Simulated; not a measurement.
## Run report: LaIrSi3, geometry relaxation (part 2 of 2)

Continued. System: LaIrSi3 (I4mm, 5 atoms in the cell). Method: DFT PBE, scalar-relativistic, plane waves, PAW, no spin polarisation; cutoff 420 eV, 10×10×10 k-mesh, Gaussian smearing of 0.05 eV. The structure derives from an entry of the Crystallography Open Database.

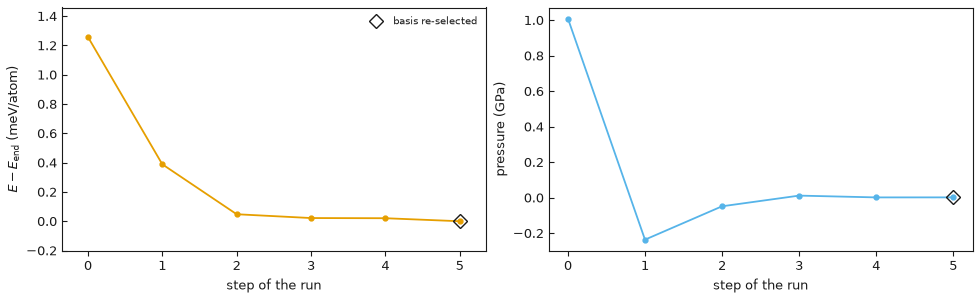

Progress of the relaxation, step by step (the first geometry is step 0 here and step 1 in the log). The energy falls by 1.2 meV per atom in 4 geometry steps. The largest force component goes from 0.33 to 0.0011 eV/Å. Pressure: 1.01 GPa at the start and 0.00 GPa at the end. La1 moves most relative to the cell: 0.013 Å. Largest moves by element: La 0.013 Å, Ir 0.012 Å, Si 0.009 Å. A last SCF at the same geometry on a re-selected plane-wave basis shifts the energy by next to nothing (0.0 meV per atom). (Atoms are counted from 1 in the order of the input.)

```
basis re-selected at this cell: Δ(F+E_penalty+E_count) = -1.033e-4 eV, ΔP = +0.000 GPa vs the last step (what re-selecting the basis moved, of the pressure what is left beyond the Pulay correction that the steps carried, after the strain that the cell walked since its last selection, with what the two solves' SCF thresholds leave and, on support functions, any second-order correction that the steps lacked; it is no measure of the basis error at this ecutwfc). This SCF's stress stands 1.85e-3 GPa from its target on what of the cell is left free (relax.cell.stress_tol is 5.00e-2 GPa) and its largest allowed force component is 1.09e-3 eV/Å (relax.f_tol is 5.00e-3 eV/Å): within both
SCF converged after 5 iterations
Free energy (F): -20097.098054 eV
Harris-Foulkes:  -20097.098054 eV  (|F-HF|=3.64e-12)
Internal energy: -20097.095487 eV  (E = F + TS)
E sigma→0 (E₀):  -20097.096771 eV
Entropy (-TS):   -0.002567 eV (-0.513 meV/atom)
Fermi energy:    13.292109 eV
--- Per-component energies (eV) ---
  E_band       = -215.929990
  E_kinetic    = 940.852815
  E_local      = -2516.498757  (includes V_loc(G=0)·N_el)
  E_nonlocal   = 244.241314
  E_hartree    = 1005.840752
  E_xc         = -576.663484
  E_vxc        = -593.050648  (∫ρ·V_xc dr)
  E_paw        = -16178.099231  (= ΣΔE_a)
  E_vpaw       = -303.156434  (= ΣTr[D̂ρ^β])
  E_aug_tail   = 0.000097  (compensation charges beyond the density's cutoff)
  E_ewald      = -3016.768993
  E_smearing   = -0.002567  (= −TS)
  E_closure    = 0.000000  (closes the sum)
  Σ components = -20097.098054   (vs F -20097.098054, Δ=0.00e0)
--- Forces (eV/Å), atoms counted from 1 ---
  atom   1  La    -0.00000000     0.00000000     0.00000220
  atom   2  Si     0.00000000     0.00000000     0.00018621
  atom   3  Si    -0.00000000     0.00000000     0.00018621
  atom   4  Si     0.00000000    -0.00000000     0.00071371
  atom   5  Ir     0.00000000     0.00000000    -0.00108560
  max |Σ_I F_I| component: 2.74e-6 eV/Å
--- Stress (GPa, compression-positive) ---
        0.001845       0.000000       0.000000
        0.000000       0.001845      -0.000000
        0.000000       0.000000       0.001576
  P = ⅓ Tr σ = 0.0018 GPa (0.018 kbar)
--- Band table (eV; the first three rows and the last of 102) ---
  k-point 0: bands = ["-78.8681", "-35.8033", "-35.8033", "-35.7805", "-19.0834", "-3.0525", "-2.8044", "-2.8044", "1.5354", "6.5740", "6.6050", "8.1327", "8.1327", "9.1564", "9.9809", "10.2140", "10.5792", "11.6619", "11.6619", "13.3577", "13.3577", "14.4519", "15.1441", "15.3969", "15.4927"]
  k-point 1: bands = ["-78.8681", "-35.8035", "-35.8035", "-35.7805", "-19.0803", "-3.0448", "-2.8519", "-2.8314", "1.7347", "6.2896", "6.5578", "7.8753", "8.2694", "9.4547", "10.1027", "10.3482", "10.4788", "11.7644", "11.8742", "12.4411", "13.1570", "14.6104", "15.2675", "15.4652", "15.4666"]
  k-point 2: bands = ["-78.8681", "-35.8040", "-35.8040", "-35.7804", "-19.0722", "-3.0324", "-2.9461", "-2.9011", "2.2661", "5.7105", "6.4099", "7.7308", "8.5861", "9.4358", "9.7759", "10.3904", "10.8711", "11.3207", "11.9106", "12.3103", "13.2162", "14.8742", "15.3864", "15.4478", "15.4717"]
  k-point 101: bands = ["-78.8681", "-35.8033", "-35.8033", "-35.7806", "-19.0810", "-3.2356", "-2.8099", "-2.8099", "2.5516", "5.0200", "6.3259", "8.5408", "8.5408", "8.6287", "10.2923", "10.8066", "10.8066", "11.0552", "12.9105", "13.9932", "13.9932", "14.7213", "14.7517", "15.2288", "15.5823"]
--- Relaxed structure (5 steps of the walk, 5 accepted, 1 SCFs on fresh bases) ---
  F+E_penalty+E_count = -20097.09805405 eV   max|allowed force component| = 1.086e-3 eV/Å   (the final SCF, on the basis selected at the relaxed cell)
  cell:  # Å, volume = 91.4347 Å³
    - [-2.150075009432267, 2.150075009432267, 4.944744655494938]
    - [2.150075009432267, -2.150075009432267, 4.944744655494938]
    - [2.150075009432267, 2.150075009432267, -4.944744655494938]
  atoms:
    - { symbol: La, position: [-0.0013369491764155283, -0.0013369491764155283, 5.680669002660314e-34] }
    - { symbol: Si, position: [0.7623426240129969, 0.26234262401299707, 0.4999999999999999] }
    - { symbol: Si, position: [0.26234262401299707, 0.7623426240129969, 0.4999999999999999] }
    - { symbol: Si, position: [0.4120598303323777, 0.4120598303323777, -1.4546168796161893e-33] }
    - { symbol: Ir, position: [0.6540918708180435, 0.6540918708180435, -8.248774320962275e-35] }
```

### Trajectory as extended XYZ (Å, eV, eV/Å), 6 frames, from step=1 to step=6
```
5
Lattice="-2.1461 2.1461 4.9313 2.1461 -2.1461 4.9313 2.1461 2.1461 -4.9313" Properties=species:S:1:pos:R:3:forces:R:3 step=1 energy=-20097.09177 pressure_GPa=1.01
La    0.0000    0.0000    0.0000    0.0000   0.0000  -0.1145
Si    0.0000    2.1461    2.5791    0.0000   0.0000   0.1740
Si    2.1461    0.0000    2.5791    0.0000   0.0000   0.1740
Si    0.0000    0.0000    4.0555    0.0000   0.0000   0.0950
Ir    0.0000    0.0000    6.4630    0.0000   0.0000  -0.3286
5
Lattice="-2.1517 2.1517 4.9477 2.1517 -2.1517 4.9477 2.1517 2.1517 -4.9477" Properties=species:S:1:pos:R:3:forces:R:3 step=2 energy=-20097.09611 pressure_GPa=-0.24
La    0.0000    0.0000   -0.0282    0.0000   0.0000   0.1421
Si    0.0000    2.1517    2.6004    0.0000   0.0000  -0.0698
Si    2.1517    0.0000    2.6004    0.0000   0.0000  -0.0698
Si    0.0000    0.0000    4.0772    0.0000   0.0000   0.0810
Ir    0.0000    0.0000    6.4791    0.0000   0.0000  -0.0835
5
Lattice="-2.1487 2.1487 4.9519 2.1487 -2.1487 4.9519 2.1487 2.1487 -4.9519" Properties=species:S:1:pos:R:3:forces:R:3 step=3 energy=-20097.09782 pressure_GPa=-0.05
La    0.0000    0.0000   -0.0141    0.0000   0.0000  -0.0012
Si    0.0000    2.1487    2.5988    0.0000   0.0000  -0.0045
Si    2.1487    0.0000    2.5988    0.0000   0.0000  -0.0045
Si    0.0000    0.0000    4.0806    0.0000   0.0000   0.0252
Ir    0.0000    0.0000    6.4779    0.0000   0.0000  -0.0148
5
Lattice="-2.1498 2.1498 4.9457 2.1498 -2.1498 4.9457 2.1498 2.1498 -4.9457" Properties=species:S:1:pos:R:3:forces:R:3 step=4 energy=-20097.09795 pressure_GPa=0.01
La    0.0000    0.0000   -0.0133    0.0000   0.0000  -0.0005
Si    0.0000    2.1498    2.5950    0.0000   0.0000   0.0015
Si    2.1498    0.0000    2.5950    0.0000   0.0000   0.0015
Si    0.0000    0.0000    4.0756    0.0000   0.0000   0.0081
Ir    0.0000    0.0000    6.4702    0.0000   0.0000  -0.0107
5
Lattice="-2.1501 2.1501 4.9447 2.1501 -2.1501 4.9447 2.1501 2.1501 -4.9447" Properties=species:S:1:pos:R:3:forces:R:3 step=5 energy=-20097.09795 pressure_GPa=0.00
La    0.0000    0.0000   -0.0132    0.0000   0.0000   0.0001
Si    0.0000    2.1501    2.5944    0.0000   0.0000   0.0002
Si    2.1501    0.0000    2.5944    0.0000   0.0000   0.0002
Si    0.0000    0.0000    4.0751    0.0000   0.0000   0.0006
Ir    0.0000    0.0000    6.4686    0.0000   0.0000  -0.0011
5
Lattice="-2.1501 2.1501 4.9447 2.1501 -2.1501 4.9447 2.1501 2.1501 -4.9447" Properties=species:S:1:pos:R:3:forces:R:3 step=6 energy=-20097.09805 pressure_GPa=0.00
La    0.0000    0.0000   -0.0132    0.0000   0.0000   0.0000
Si    0.0000    2.1501    2.5944    0.0000   0.0000   0.0002
Si    2.1501    0.0000    2.5944    0.0000   0.0000   0.0002
Si    0.0000    0.0000    4.0751    0.0000   0.0000   0.0007
Ir    0.0000    0.0000    6.4686    0.0000   0.0000  -0.0011
```

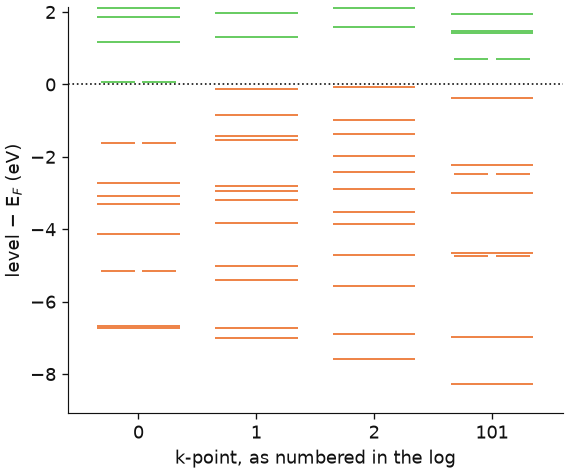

Kohn–Sham levels near the Fermi level (dotted) at the few k-points that the log prints; levels within 0.02 eV of each other stand side by side. The system is metallic on the full mesh.

This output came from the following input.

### Input file
```yaml
crystal:
  lattice:
    - [-2.14610628, 2.14610628, 4.93132883]
    - [2.14610628, -2.14610628, 4.93132883]
    - [2.14610628, 2.14610628, -4.93132883]
  atoms:
    - { symbol: La, position: [0.0, 0.0, 0.0] }
    - { symbol: Si, position: [0.7615, 0.2615, 0.5] }
    - { symbol: Si, position: [0.2615, 0.7615, 0.5] }
    - { symbol: Si, position: [0.4112, 0.4112, 0.0] }
    - { symbol: Ir, position: [0.6553, 0.6553, 0.0] }
basis:
  ecutwfc: 420
kpoints:
  mp_grid: { grid: [10, 10, 10] }
hamiltonian:
  xc: pbe
scf:
  occupations: { method: gaussian, width: 0.05 }
output:
  forces: true
  stress: true
  eigenvalues: true
relax:
  adjacent_minimum: "off"
  f_tol: 0.005
  max_steps: 80
  cell: { stress_tol: 0.05 }
```

Launched with:
```bash
dft run input.yaml --threads 8 --pin off --max-ram 14336MiB --backend cpu --events-out ev --progress --plain --runs-dir out
```

### Summary

| quantity | value |
| --- | --- |
| outcome | converged |
| space group (tolerance 0.01 Å) | I4mm (107) |
| electrons treated | 40 |
| free energy | −20097.0981 eV |
| Fermi energy | 13.292 eV |
| gap on the k-point mesh | none (metallic) |
| pressure | 0.00 GPa |
| final volume | 91.43 Å³ |
| largest force (length of the vector) at the end | 0.001 eV/Å |
| final cell | a = 5.805 Å, b = 5.805 Å, c = 5.805 Å, α = 136.52°, β = 136.52°, γ = 63.18° |
| hardware | 8 threads of Arm Neoverse V2, 24 GiB of memory available, shared host |
| wall time | 26 s (CPU time 3.3 min) |
| peak memory | 0.62 GiB |

### Notes

Spin–orbit coupling is left out, which matters for Ir.
